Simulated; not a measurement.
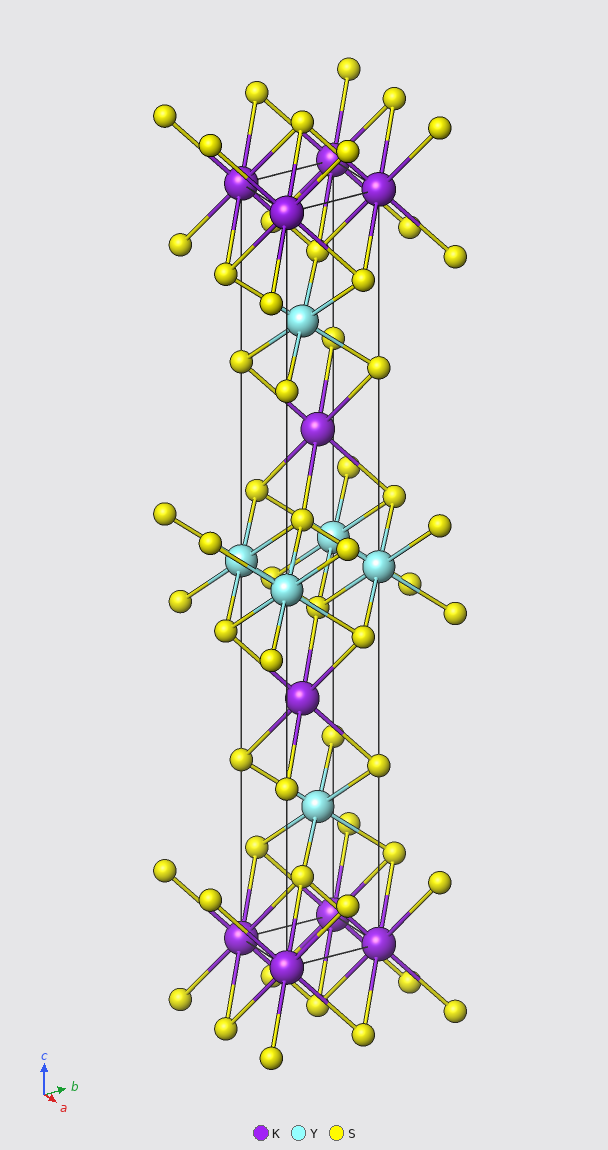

An orthographic ball-and-stick view of the structure, slightly off an axis. The lines enclose the conventional unit cell; boundary atoms appear with their images. Some atoms of the next cells are drawn as well.

KYS2, space group R-3m (No. 166), a = 3.93 Å, b = 3.93 Å, c = 21.70 Å, α = 90.00°, β = 90.00°, γ = 120.00°.

The numbers come from DFT PBEsol, scalar-relativistic, plane waves, PAW, using an energy cutoff of 420 eV, k-points about 0.21 Å⁻¹ apart, Gaussian smearing of 0.02 eV, no spin polarisation.

What is the electronic character?

Answer. A semiconductor at this level, with a gap of 2.04 eV on the k-mesh (the true edges may lie between mesh points, so the gap can be somewhat smaller).

What pressure does the calculation give for this cell?

Answer. The computed pressure is 1.5 GPa (compressed: it would expand).

Starting structure: a measured structure from the Crystallography Open Database. The cell was then strained or its atoms displaced on purpose. It went into a calculation with the program.

Time and hardware: the PBEsol single point behind this (4 atoms in its input) needed 4 s on one thread (processor not recorded). Command: `dft run input.yaml --threads 1 --pin off --max-ram 1331MiB --backend cpu --events-out ev --progress --plain --runs-dir out`. The program was a development build.
